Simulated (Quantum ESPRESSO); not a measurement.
# BaGaGeH (P3m1) in Quantum ESPRESSO: convergence with k mesh

Aim: find how far k mesh must go before the results for BaGaGeH settle, at PBEsol. This setting moves, with any that are tied to it; all else stays.

Everything below comes from runs of Quantum ESPRESSO 7.5. Logs are shortened: lines on timing, memory, paths and dates and some standing lists are left out, and cuts for length are marked.

### 1 The structure

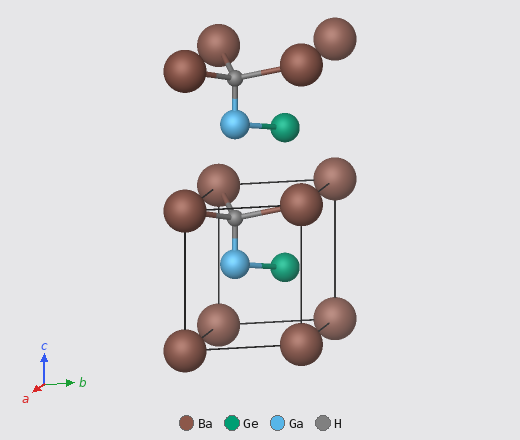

The structure, seen slightly off an axis (barium brown, germanium teal, gallium blue, hydrogen grey).

### 2 With k mesh 1 × 1 × 1

Input file pw.in:

```
&CONTROL
  calculation = 'scf'
  prefix = 'pwscf'
  outdir = './tmp'
  pseudo_dir = './pseudo'
  tprnfor = .true.
  tstress = .true.
  disk_io = 'nowf'
/
&SYSTEM
  ibrav = 0
  nat = 4
  ntyp = 4
  ecutwfc = 124
  nbnd = 37
  occupations = 'smearing'
  smearing = 'mv'
  degauss = 0.00367493
/
&ELECTRONS
  conv_thr = 8d-10
  electron_maxstep = 120
  mixing_beta = 0.5
/
ATOMIC_SPECIES
Ba   137.3270 Ba.upf
Ge    72.6300 Ge.upf
Ga    69.7230 Ga.upf
H      1.0080 H.upf
CELL_PARAMETERS angstrom
   4.3344000000    0.0000000000    0.0000000000
  -2.1672000000    3.7537005102    0.0000000000
   0.0000000000    0.0000000000    5.1895000000
ATOMIC_POSITIONS crystal
Ba     0.0000000000    0.0000000000    0.0000000000
Ge     0.3333333333    0.6666666667    0.4437000000
Ga     0.6666666667    0.3333333333    0.5432000000
H      0.6666666667    0.3333333333    0.8730000000
K_POINTS automatic
1 1 1 0 0 0
```

Potentials or basis: PseudoDojo 0.4 SR PBEsol stringent.

Command:

```console
OMP_NUM_THREADS=1 pw.x -in pw.in > pw.out
```

Wall time 11 s (1 thread of Arm Neoverse V1, shared host); peak memory 0.15 GiB.

Results:

| Quantity | Value |
| --- | --- |
| Free energy | -15126.4178 eV |
| Pressure | 10.3 GPa |
| Largest force | 3.946 eV/Å |
| Band gap on the k mesh | 0.66 eV, direct |

### 3 With k mesh 2 × 2 × 1

Changes to pw.in since step 2:

```diff
@@ -39,2 +39,2 @@
 K_POINTS automatic
-1 1 1 0 0 0
+2 2 1 0 0 0
```

Potentials or basis: PseudoDojo 0.4 SR PBEsol stringent.

Command:

```console
OMP_NUM_THREADS=1 pw.x -in pw.in > pw.out
```

Run time: 17 s. Hardware: 1 thread of Arm Neoverse V1, shared host; peak memory 0.17 GiB.

What came out:

```
Free energy            : -15132.4900 eV
Pressure               : -2.0 GPa
Largest force          : 1.561 eV/Å
Band gap on the k mesh : 0.91 eV, direct
```

### 4 With k mesh 2 × 2 × 2

Changes to pw.in since step 3:

```diff
@@ -39,2 +39,2 @@
 K_POINTS automatic
-2 2 1 0 0 0
+2 2 2 0 0 0
```

Command:

```console
OMP_NUM_THREADS=1 pw.x -in pw.in > pw.out
```

It took 33 s on 1 thread of Arm Neoverse V1, shared host; peak memory 0.18 GiB.

What came out:

```
Free energy            : -15132.9819 eV
Pressure               : -0.3 GPa
Largest force          : 0.815 eV/Å
Band gap on the k mesh : 0.16 eV, direct
```

### 5 With k mesh 3 × 3 × 2

Changes to pw.in since step 4:

```diff
@@ -39,2 +39,2 @@
 K_POINTS automatic
-2 2 2 0 0 0
+3 3 2 0 0 0
```

Command:

```console
OMP_NUM_THREADS=1 pw.x -in pw.in > pw.out
```

Run time: 44 s. Hardware: 1 thread of Arm Neoverse V1, shared host; peak memory 0.2 GiB.

It converged, with:

```
Free energy            : -15133.9647 eV
Pressure               : -0.9 GPa
Largest force          : 0.147 eV/Å
Band gap on the k mesh : 0.23 eV, direct
```

### 6 With k mesh 4 × 4 × 3

Changes to pw.in since step 5:

```diff
@@ -39,2 +39,2 @@
 K_POINTS automatic
-3 3 2 0 0 0
+4 4 3 0 0 0
```

Potentials or basis: PseudoDojo 0.4 SR PBEsol stringent.

Command:

```console
OMP_NUM_THREADS=1 pw.x -in pw.in > pw.out
```

Run time: 66 s. Hardware: 1 thread of Arm Neoverse V1, shared host; peak memory 0.22 GiB.

It converged, with:

```
Free energy            : -15134.2085 eV
Pressure               : -1.1 GPa
Largest force          : 0.116 eV/Å
Band gap on the k mesh : 0.66 eV, indirect (least direct gap 0.72 eV)
```

### 7 With k mesh 5 × 5 × 4

Changes to pw.in since step 6:

```diff
@@ -39,2 +39,2 @@
 K_POINTS automatic
-4 4 3 0 0 0
+5 5 4 0 0 0
```

Command:

```console
OMP_NUM_THREADS=1 pw.x -in pw.in > pw.out
```

Run time: 2.1 min. Hardware: 1 thread of Arm Neoverse V1, shared host; peak memory 0.28 GiB.

The run converged. Its results:

| Property | Result |
| --- | --- |
| Free energy | -15134.2577 eV |
| Pressure | -1.0 GPa |
| Largest force | 0.102 eV/Å |
| Band gap on the k mesh | 0.25 eV, direct |

### 8 With k mesh 6 × 6 × 4

Changes to pw.in since step 7:

```diff
@@ -39,2 +39,2 @@
 K_POINTS automatic
-5 5 4 0 0 0
+6 6 4 0 0 0
```

Potentials or basis: PseudoDojo 0.4 SR PBEsol stringent.

Command:

```console
OMP_NUM_THREADS=1 pw.x -in pw.in > pw.out
```

pw.out:

```text
This program is part of the open-source Quantum ESPRESSO suite
     for quantum simulation of materials; please cite
         "P. Giannozzi et al., J. Phys.:Condens. Matter 21 395502 (2009);
         "P. Giannozzi et al., J. Phys.:Condens. Matter 29 465901 (2017);
         "P. Giannozzi et al., J. Chem. Phys. 152 154105 (2020);
     in publications or presentations arising from this work. More details at

     Message from routine setup:
     using ibrav=0 with symmetry is DISCOURAGED, use correct ibrav instead

     G-vector sticks info
     --------------------
     sticks:   dense  smooth     PW     G-vecs:    dense   smooth      PW
     Sum        2287    2287    649               106203   106203   15601

     Using Slab Decomposition

     bravais-lattice index     =            0
     lattice parameter (alat)  =       8.1908  a.u.
     unit-cell volume          =     569.7846 (a.u.)^3
     number of atoms/cell      =            4
     number of atomic types    =            4
     number of electrons       =        54.00
     number of Kohn-Sham states=           37
     kinetic-energy cutoff     =     124.0000  Ry
     charge density cutoff     =     496.0000  Ry
     scf convergence threshold =      8.0E-10
     mixing beta               =       0.5000
     number of iterations used =            8  plain     mixing
     Exchange-correlation= PBESOL
                           (   1   4  10   8   0   0   0)

     celldm(1)=   8.190829  celldm(2)=   0.000000  celldm(3)=   0.000000
     celldm(4)=   0.000000  celldm(5)=   0.000000  celldm(6)=   0.000000

     crystal axes: (cart. coord. in units of alat)
               a(1) = (   1.000000   0.000000   0.000000 )
               a(2) = (  -0.500000   0.866025   0.000000 )
               a(3) = (   0.000000   0.000000   1.197282 )

     reciprocal axes: (cart. coord. in units 2 pi/alat)
               b(1) = (  1.000000  0.577350 -0.000000 )
               b(2) = (  0.000000  1.154701  0.000000 )
               b(3) = (  0.000000 -0.000000  0.835225 )

     PseudoPot. # 1 for Ba read from file:
     Ba.upf
     Pseudo is Norm-conserving + core correction, Zval = 10.0
     Generated using ONCVPSP code by D. R. Hamann
     Using radial grid of 1936 points,  6 beta functions with:
                l(1) =   0
                l(2) =   0
                l(3) =   1
                l(4) =   1
                l(5) =   2
                l(6) =   2

     PseudoPot. # 2 for Ge read from file:
     Ge.upf
     Pseudo is Norm-conserving + core correction, Zval = 22.0
     Generated using ONCVPSP code by D. R. Hamann
     Using radial grid of 1560 points,  6 beta functions with:
                l(1) =   0
                l(2) =   0
                l(3) =   1
                l(4) =   1
                l(5) =   2
                l(6) =   2

     PseudoPot. # 3 for Ga read from file:
     Ga.upf
[... 23 lines left out ...]
     H                 1.00     1.00800     H ( 1.00)

      6 Sym. Ops. (no inversion) found

   Cartesian axes

     site n.     atom                  positions (alat units)
         1        Ba     tau(   1) = (   0.0000000   0.0000000   0.0000000  )
         2        Ge     tau(   2) = (  -0.0000000   0.5773503   0.5312341  )
         3        Ga     tau(   3) = (   0.5000000   0.2886751   0.6503637  )
         4        H      tau(   4) = (   0.5000000   0.2886751   1.0452274  )

     number of k points=    24  Marzari-Vanderbilt smearing, width (Ry)=  0.0037
                       cart. coord. in units 2pi/alat
        k(    1) = (   0.0000000   0.0000000   0.0000000), wk =   0.0138889
        k(    2) = (   0.0000000   0.0000000   0.2088062), wk =   0.0277778
        k(    3) = (   0.0000000   0.0000000  -0.4176125), wk =   0.0138889
        k(    4) = (   0.0000000   0.1924501   0.0000000), wk =   0.0833333
        k(    5) = (   0.0000000   0.1924501   0.2088062), wk =   0.0833333
        k(    6) = (   0.0000000   0.1924501  -0.4176125), wk =   0.0833333
[... 16 lines left out ...]
        k(   23) = (   0.0000000  -0.3849002   0.2088062), wk =   0.0833333
        k(   24) = (  -0.1666667  -0.4811252   0.2088062), wk =   0.1666667

     Dense  grid:   106203 G-vectors     FFT dimensions: (  60,  60,  72)

     Initial potential from superposition of free atoms

     starting charge      53.9815, renormalised to      54.0000
     Starting wfcs are   32 randomized atomic wfcs +    5 random wfcs

     Self-consistent Calculation

     iteration #  1     ecut=   124.00 Ry     beta= 0.50
     Davidson diagonalization with overlap
     ethr =  1.00E-02,  avg # of iterations =  5.2

     Threshold (ethr) on eigenvalues was too large:
     Diagonalizing with lowered threshold

     Davidson diagonalization with overlap
     ethr =  2.05E-04,  avg # of iterations =  1.6

     WARNING: integrated charge=    54.00000823, expected=    54.00000000
[... 67 lines left out ...]
     iteration #  9     ecut=   124.00 Ry     beta= 0.50
     Davidson diagonalization with overlap
     ethr =  4.14E-12,  avg # of iterations =  2.0

     End of self-consistent calculation

          k = 0.0000 0.0000 0.0000 ( 13301 PWs)   bands (ev):

  -152.8113-133.5532-100.1342-100.1342-100.0863 -84.4592 -84.4477 -84.4477
   -17.8485 -14.0706 -14.0706 -14.0107 -14.0107 -13.9973  -5.0595  -4.9917
    -4.9917  -4.9543  -4.9543  -3.2346  -2.8322  -2.8322  -0.2744   5.1520
     8.4602   9.0953   9.0953  10.0944  13.1116  13.1116  13.6741  13.8026
    13.8026  13.9595  13.9595  14.5350  15.9914
[... 75 lines left out ...]
  -152.8113-133.5532-100.1342-100.1342-100.0863 -84.4592 -84.4477 -84.4477
   -17.7980 -14.0717 -14.0682 -14.0114 -14.0109 -13.9954  -5.0503  -5.0072
    -4.9790  -4.9660  -4.9490  -3.5380  -3.1294  -2.9575   1.5491   3.1419
     6.3079   8.0241   8.7317  10.4788  12.2864  13.6023  13.8382  15.4173
    15.6367  16.5539  16.9392  17.6723  19.1983

          k = 0.0000-0.5774-0.4176 ( 13288 PWs)   bands (ev):

  -152.8113-133.5532-100.1342-100.1342-100.0863 -84.4592 -84.4477 -84.4477
   -17.7968 -14.0717 -14.0682 -14.0110 -14.0110 -13.9952  -5.0458  -5.0033
    -4.9818  -4.9641  -4.9497  -3.4995  -3.2005  -2.9431   1.3362   3.4536
     6.0783   7.7806   8.6336  11.2809  13.0533  13.4465  15.2637  15.5735
    15.6012  15.8179  16.3624  17.2181  17.8991
[... 83 lines left out ...]
  -152.8113-133.5532-100.1342-100.1342-100.0863 -84.4592 -84.4477 -84.4477
   -17.8102 -14.0714 -14.0688 -14.0112 -14.0109 -13.9958  -5.0507  -5.0058
    -4.9800  -4.9624  -4.9524  -3.4011  -3.1817  -2.9265   1.0611   3.6970
     6.6651   8.3060   9.1704  10.4231  11.7195  12.8642  13.5150  14.7961
    14.8793  16.4534  17.5103  17.7521  18.4754

          k =-0.1667-0.4811 0.2088 ( 13282 PWs)   bands (ev):

  -152.8113-133.5532-100.1342-100.1342-100.0863 -84.4592 -84.4477 -84.4477
   -17.7980 -14.0711 -14.0688 -14.0115 -14.0109 -13.9954  -5.0486  -5.0062
    -4.9815  -4.9640  -4.9513  -3.4569  -3.1284  -3.0590   1.5543   3.2156
     6.4635   7.2954   8.9736  11.4501  12.2178  13.0373  14.1977  14.5003
    15.7131  16.5681  16.8648  17.5461  18.7601

     the Fermi energy is     9.7636 ev

     WARNING: integrated charge=    54.00002096, expected=    54.00000000

!    total energy              =   -1112.34889729 Ry
     estimated scf accuracy    <          1.4E-10 Ry
     smearing contrib. (-TS)   =       0.00000006 Ry
     internal energy E=F+TS    =   -1112.34889735 Ry

     The total energy is F=E-TS. E is the sum of the following terms:
     one-electron contribution =   -1073.93479258 Ry
     hartree contribution      =     533.57730222 Ry
     xc contribution           =    -119.28781790 Ry
     ewald contribution        =    -452.70358910 Ry

     convergence has been achieved in   9 iterations

     Forces acting on atoms (cartesian axes, Ry/au):

     atom    1 type  1   force =     0.00000000    0.00000000   -0.00241452
     atom    2 type  2   force =     0.00000000    0.00000000    0.00058541
     atom    3 type  3   force =     0.00000000    0.00000000   -0.00289804
     atom    4 type  4   force =     0.00000000   -0.00000000    0.00472715

     Total force =     0.006076     Total SCF correction =     0.000074

     Computing stress (Cartesian axis) and pressure

          total   stress  (Ry/bohr**3)                   (kbar)     P=      -10.42
  -0.00006767  -0.00000000   0.00000000           -9.96       -0.00        0.00
  -0.00000000  -0.00006767   0.00000000           -0.00       -9.96        0.00
   0.00000000   0.00000000  -0.00007720            0.00        0.00      -11.36

=------------------------------------------------------------------------------=
   JOB DONE.
=------------------------------------------------------------------------------=
```

It took 3 min on 1 thread of Arm Neoverse V1, shared host; peak memory 0.33 GiB.

Results:

- Free energy: -15134.2777 eV
- Pressure: -1.0 GPa
- Largest force: 0.122 eV/Å
- Band gap on the k mesh: 0.25 eV, direct

### 9 Summary

| k mesh | energy less the tightest run, at zero smearing (meV/atom) | pressure (GPa) | largest force (eV/Å) | gap on the mesh (eV) | SCF cycles | CPU time (s) | peak memory (GiB) |
| --- | --- | --- | --- | --- | --- | --- | --- |
| 1 × 1 × 1 | 1964.98 | 10.25 | 3.946 | 0.664 | 10 | 11 | 0.15 |
| 2 × 2 × 1 | 446.93 | -1.97 | 1.561 | 0.912 | 9 | 17 | 0.17 |
| 2 × 2 × 2 | 323.97 | -0.26 | 0.815 | 0.164 | 10 | 33 | 0.18 |
| 3 × 3 × 2 | 78.25 | -0.90 | 0.147 | 0.232 | 9 | 44 | 0.2 |
| 4 × 4 × 3 | 17.30 | -1.06 | 0.116 | 0.660 | 9 | 66 | 0.22 |
| 5 × 5 × 4 | 5.00 | -1.05 | 0.102 | 0.248 | 9 | 130 | 0.28 |
| 6 × 6 × 4 | 0.00 | -1.04 | 0.122 | 0.250 | 9 | 180 | 0.33 |

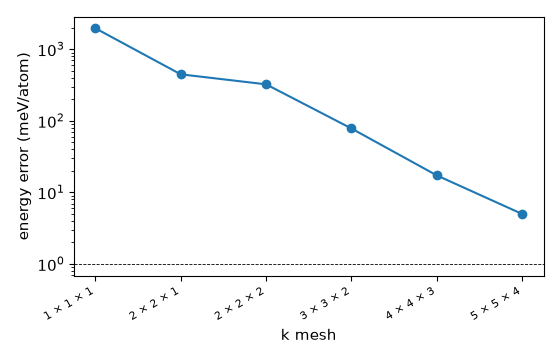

Size of the energy error against the tightest run, which is left out; errors under 0.01 meV/atom are drawn at 0.01, and the dashed line marks 1 meV/atom.

Against the tightest run, the pressure stays within 0.1 GPa from 4 × 4 × 3 on; the gap on the mesh stays within 0.01 eV from 5 × 5 × 4 on. Not settled before the last step: the energy (to 1 meV/atom), the largest force (to 0.005 eV/Å). Meshes of other sizes hit other points, so gaps and Fermi surfaces needn't settle smoothly. The tightest run that finished is the yardstick and may itself not be fully converged.

Caveats: this smearing can shift energies of a crystal with a gap; spin-orbit coupling is left out, which moves the levels of the heavy elements.
